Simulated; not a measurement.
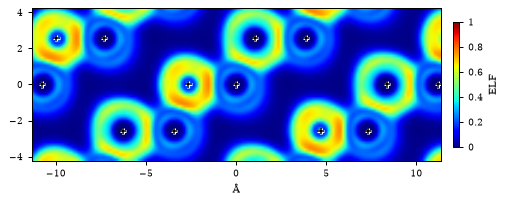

The ELF on a plane through atoms (crosses mark nuclei in the plane).

All numbers below come from an electronic-structure code, DFT r2SCAN, scalar-relativistic, plane waves, PAW.

Candidates:
A. In₂SbAs, a = 4.48 Å, b = 4.48 Å, c = 21.98 Å, α = 90.00°, β = 90.00°, γ = 120.00°. Space group R3m; a structure from a database of computed crystals, not necessarily the ambient phase.
B. Cu, a = 2.53 Å, b = 2.53 Å, c = 8.26 Å, α = 90.00°, β = 90.00°, γ = 120.00°. Space group P6₃/mmc; a structure from a database of computed crystals, not necessarily the ambient phase; computed without spin polarisation.

Which candidate gave the map?

Candidate A: In₂SbAs on the (110) plane of the conventional cell, which holds In, Sb and As. In–As (2.65 Å): the ELF peaks at about 0.75 between the atoms. In–Sb (2.79 Å): the ELF peaks at about 0.65 between the atoms.

Time and hardware: one of the runs behind this, the r2SCAN cell relaxation (4 atoms in its input), took 50 s of wall time on one thread of AMD EPYC 9R45 (Zen 5), with a peak memory of 0.71 GiB. The host was shared, and the program was a development build.
